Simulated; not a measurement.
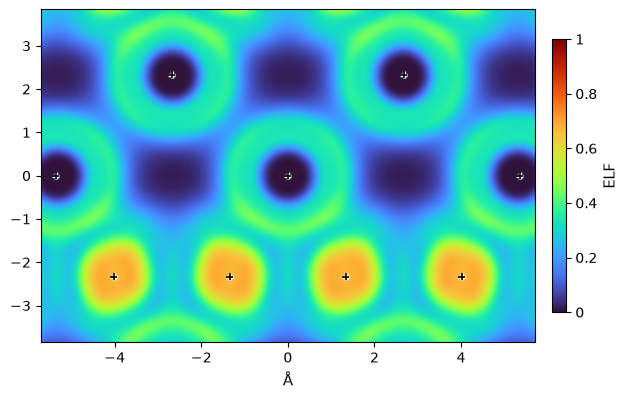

The electron localisation function on a plane through atoms (crosses mark nuclei in the plane).

Theory: DFT, PBEsol, PAW with the program's default frozen-core files, scalar-relativistic; relaxation of cell and atoms.

Candidates:
A. CuCl, a = 3.72 Å, b = 3.72 Å, c = 6.18 Å, α = 90.00°, β = 90.00°, γ = 120.00°. Space group P6₃mc; computed without spin polarisation.
B. SbPt, a = 4.04 Å, b = 4.04 Å, c = 5.36 Å, α = 90.00°, β = 90.00°, γ = 120.00°. Space group P6₃/mmc; computed pressure about 15 GPa in this cell.
C. YHg, a = 3.67 Å, b = 3.67 Å, c = 3.67 Å, α = 90.00°, β = 90.00°, γ = 90.00°. Space group Pm-3m; computed without spin polarisation.

Which candidate gave the map?

Candidate B: SbPt on the (110) plane of the conventional cell, which holds Sb and Pt. Pt–Pt (2.68 Å): the ELF is about 0.30 at the midpoint: no localised pair shows between them. Sb–Pt (2.69 Å): the ELF is about 0.40 at the midpoint.

Timing: 3 timed runs behind this (PBEsol relaxation; inputs of 2 to 4 atoms) took 5.8 s to 2.1 min of wall time each, on 1 to 2 threads of various Arm Neoverse and Intel Xeon processors. The hosts were shared, and the program was a development build.
